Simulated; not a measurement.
# Calculations on TiB

Part 1: Relaxation

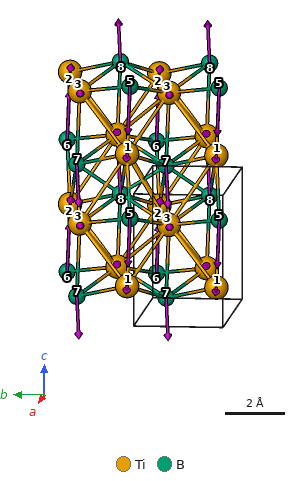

This is a relaxation of crystalline TiB (set up in Pnma). The starting structure is drawn; purple arrows show the displacements (the part carried along by the change of the cell is left out), magnified 100 times.

Style: ball-and-stick. Shown: the cell of the calculation, repeated 1 × 2 × 2 with one cell outlined, from a free direction.

The calculation used an electronic-structure code, DFT r2SCAN, scalar-relativistic, plane waves, PAW. Set-up: plane-wave cutoff 500 eV; k-point mesh 6 × 12 × 8; occupations gaussian; smearing width 0.1 eV; no spin polarisation; cell and atoms relaxed; force threshold 0.005 eV/Å; at most 80 steps.

Atoms of which element are displaced furthest, and by how much?

Boron: up to 0.017 Å, against 0.005 Å for titanium.

What happened in the run?

After 4 accepted moves (6 points after the start) the energy has fallen by 1.8 meV per atom. The largest force component goes from 0.25 to 0.00047 eV/Å. The pressure goes from −1.92 to 0.00 GPa. The line search rejected the trial step at point 3 of the run, counted from 0. The SCF was repeated once at an unchanged geometry on a basis and grid sized afresh for the cell, which shifted the energy by less than 0.05 meV per atom at most. The largest moves relative to the cell, 0.017 Å, are those of B atoms. By element the largest moves are B 0.017 Å, Ti 0.005 Å. The volume changes by −0.8 %, with a 6.120 → 6.103 Å (−0.3 %), b 3.060 → 3.047 Å (−0.4 %), c 4.560 → 4.557 Å (−0.1 %). Some distances before and after: B–B 1.830 → 1.810 Å, B–Ti 2.369 → 2.353 Å, Ti–Ti 3.060 → 3.047 Å, B–Ti 2.388 → 2.377 Å. The space group stays Pnma (No. 62).

Part 2: A change

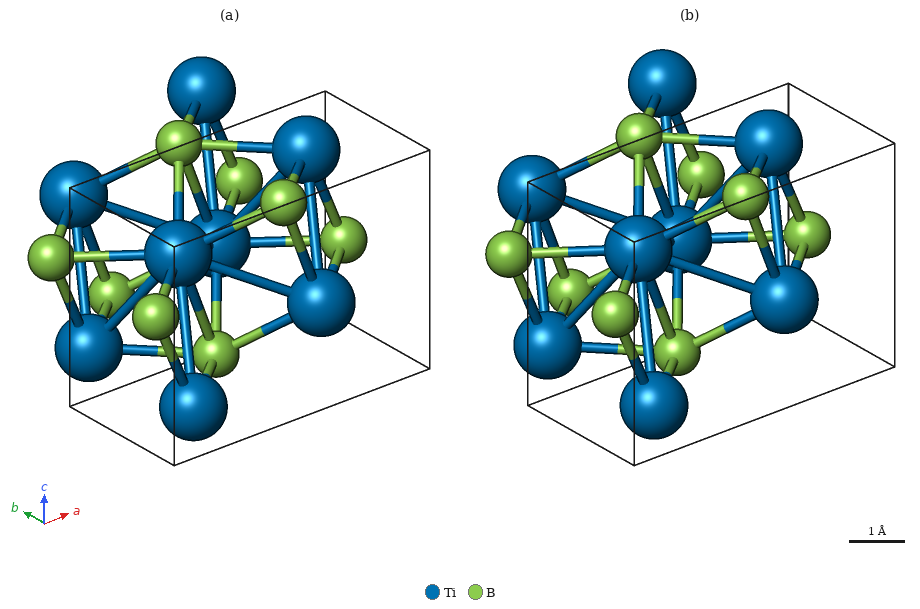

Left: solid TiB (set up in Pnma). Right: the same structure after one change, at the same scale. Style: ball-and-stick. Shown: the cell of the calculation, repeated 1 × 2 × 1 with one cell outlined, from a free direction.

Method: DFT r2SCAN, scalar-relativistic, plane waves, PAW. Set-up: plane-wave cutoff 500 eV; k-point mesh 6 × 12 × 8; occupations gaussian; smearing width 0.1 eV; no spin polarisation.

### What was changed?

The volume is changed by +6.0 %. The cell's shape and the atoms are relaxed at that volume.

### And its effect?

Energy change: +23.2 meV per atom. The pressure goes from 0.0 to −11.1 GPa. The volume changes by +6.0 %, with a 6.103 → 6.222 Å (+2.0 %), b 3.047 → 3.100 Å (+1.7 %), c 4.557 → 4.657 Å (+2.2 %). The largest moves relative to the cell, 0.012 Å, are those of B atoms. By element the largest moves are B 0.012 Å, Ti 0.009 Å. Some distances before and after: B–Ti 2.548 → 2.624 Å, Ti–Ti 2.878 → 2.936 to 2.943 Å, B–Ti 2.351 → 2.389 to 2.399 Å, B–Ti 2.377 → 2.416 Å. The space group stays Pnma (No. 62).

Part 3: A change

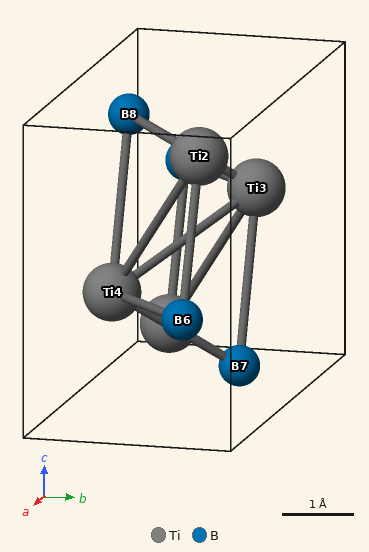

The starting point is solid TiB (set up in Pnma). A ball-and-stick model of the cell of the calculation, seen slightly off an axis.

Method: DFT r2SCAN, scalar-relativistic, plane waves, PAW. Settings: plane-wave cutoff 500 eV; k-point mesh 6 × 12 × 8; occupations gaussian; smearing width 0.1 eV; no spin polarisation.

Change: The volume is changed by +3.0 %. The cell's shape and the atoms are relaxed at that volume.

What does the calculation give for the changed structure?

Answer. It costs 6.1 meV per atom. The pressure goes from 0.0 to −6.0 GPa. The drawn cell changes as follows: a 6.103 → 6.163 Å (+1.0 %), b 3.047 → 3.074 Å (+0.9 %), c 4.557 → 4.607 Å (+1.1 %); the volume changes by +3.0 %. The largest moves relative to the cell, 0.006 Å, are those of B atoms. By element the largest moves are B 0.006 Å, Ti 0.004 Å. Among the bonded contacts that change: B–Ti 2.548 → 2.585 Å, Ti–Ti 2.878 → 2.908 Å, B–Ti 2.351 → 2.371 to 2.376 Å, B–Ti 2.377 → 2.397 Å. The space group stays Pnma (No. 62).

Wall times with 8 atoms in the input: r2SCAN fixed-volume relaxation (2 runs), 4.8 to 4.9 min each; r2SCAN single point, 6.3 min; r2SCAN cell relaxation, 7.7 min. They ran on 2 threads of Intel Xeon at 2.5 GHz (Skylake/Cascade Lake). Launch command: `dft run input.yaml --threads 2 --pin off --max-ram 5120MiB --backend cpu --events-out ev --progress --plain --runs-dir out`. The times give a sense of scale, and aren't a controlled comparison. The hosts were shared with other jobs. The program was a development build.
